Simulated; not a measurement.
**Ta$_{8}$O$_{19}$F: geometry relaxation (part 4 of 4)**

Continued. System: Ta$_{8}$O$_{19}$F (defect cell, 28 atoms in the cell). Method: DFT PBEsol, scalar-relativistic, plane waves, PAW, spin-polarised; cutoff 420 eV, 2×2×2 k-mesh, Gaussian smearing of 0.01 eV, collinear spins. The structure derives from a Materials Project entry. It belongs to a series of runs on one base structure; here: F on a O site (n), charge +0, atoms relaxed at the host's cell.

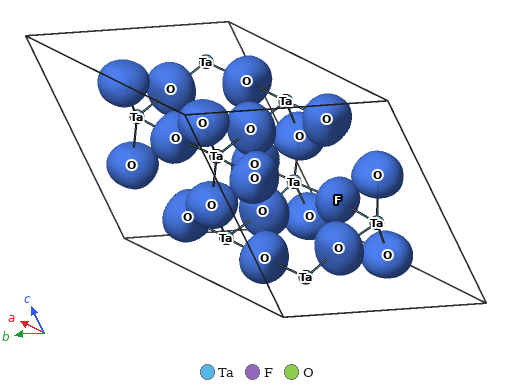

Figure 1. Isosurface of the electron localisation function at 0.65 (blue), seen at an oblique angle. Only the valence region is drawn (cores and ρ < 0.01 e/Å³ removed). Sticks mark near contacts. The outline is the calculation cell. Values along some short contacts: Ta–O (1.85 Å): the ELF peaks at about 0.85 in the valence shell of O, 0.6 Å from its nucleus, and drops to about 0.25 between the two atoms (a polar contact without a shared pair, in a metal). Ta–F (2.01 Å): the ELF peaks at about 0.80 in the valence shell of F, 0.6 Å from its nucleus, and drops to about 0.15 between the two atoms (no shared pair; the contact is polar). The fields are those of the smooth PAW valence density.

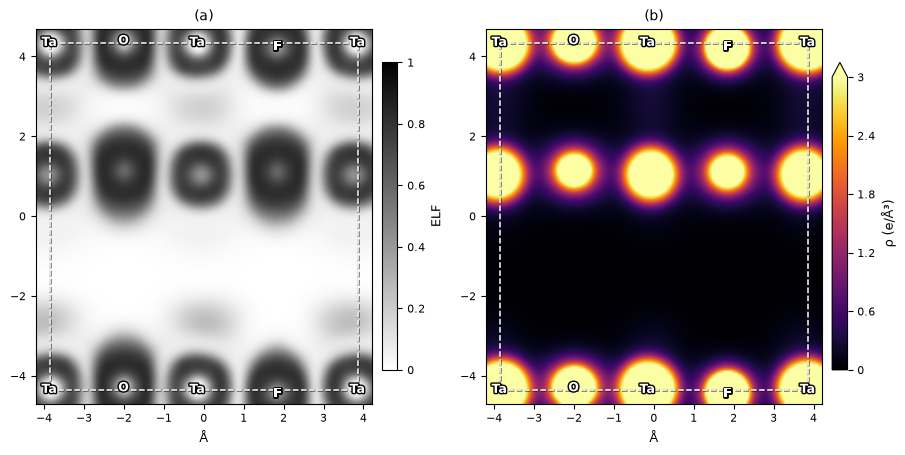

Figure 2. (a) electron localisation function; (b) valence pseudo-density on the (011) plane of the calculation cell. Ta–O (1.85 Å): ρ at the midpoint is about 1.2 e/Å³; the ELF peaks at about 0.85 in the valence shell of O, 0.6 Å from its nucleus, and drops to about 0.25 between the two atoms (a polar contact without a shared pair, in a metal). Ta–F (2.01 Å): the density is about 0.74 e/Å³ at the midpoint; the ELF peaks at about 0.80 in the valence shell of F, 0.6 Å from its nucleus, and drops to about 0.15 between the two atoms; a polar contact without a shared pair, in a metal. The density dies away to nearly zero in the voids. The strong features right at Ta lie inside the PAW spheres (semicore, d or f shells) and say nothing about bonding.

Summary:

```csv
quantity,value
outcome,converged
electrons treated,225
free energy,−89937.8570 eV
Fermi energy,9.589 eV
gap on the k-point mesh,none (metallic)
net moment of the cell,0.00 μB
integrated absolute moment,0.00 μB
final volume,385.54 Å³
largest force (length of the vector) at the end,0.011 eV/Å
hardware,"4 threads of Arm Neoverse V1, 24 GiB of memory available, shared host"
wall time,3.5 min (CPU time 14 min)
peak memory,1.8 GiB
```

Remarks:

The program warns: starting moments were lost or changed. Spin–orbit coupling is left out, which matters for Ta. The k-point mesh may be coarse for a cell of this size, so the results may not be converged.
